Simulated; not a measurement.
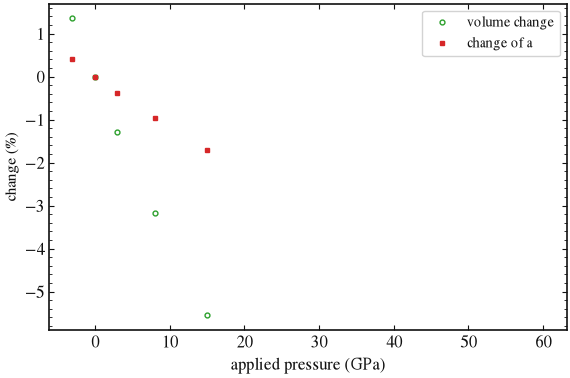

The plot gives the computed volume change and change of a against applied pressure for Co₂Ge, space group P6_3/mmc (No. 194).

Structure:
```
CELL_PARAMETERS angstrom
3.94740 0.00000 0.00000
-1.97370 3.41860 0.00000
0.00000 0.00000 4.93150
ATOMIC_POSITIONS crystal
Co 0.66667 0.33333 0.25000
Co 0.00000 0.00000 0.50000
Co 0.00000 0.00000 0.00000
Co 0.33333 0.66667 0.75000
Ge 0.33333 0.66667 0.25000
Ge 0.66667 0.33333 0.75000
```

Method: volume, enthalpy and cell of a crystal along a series of hydrostatic pressures at zero temperature, keeping its symmetry; changes are against the given cell; the k mesh follows the cell and the gap; plane waves with PAW datasets, Γ-centred k mesh. Level: PBEsol, no spin polarisation.

wave cutoff 420 eV; occupations Gaussian; k mesh at zero pressure 12×12×8; smearing width at zero pressure 0.1 eV.

The change of b equals the change of a.

The points at applied pressure 30 GPa and 60 GPa are left out of the plot. What values does the calculation give there?

```
applied pressure (GPa)  volume change (%)  change of a (%)
                    30              -9.74            -3.08
                    60             -15.95            -5.21
```

Limits of the calculation: no spin polarisation, a magnetic state may lie lower.

Time and hardware: 7 timed runs behind this (inputs of 6 atoms) took 2.5 to 2.8 min of wall time each (median 2.6 min), on one thread of Arm Neoverse N1. For example: PBEsol cell relaxation, 2.8 min. Launch command: `dft run input.yaml --threads 1 --pin off --max-ram 2560MiB --backend cpu --events-out ev --progress --plain --runs-dir out`. The hosts were shared, so the times are rough. The program was a development build.
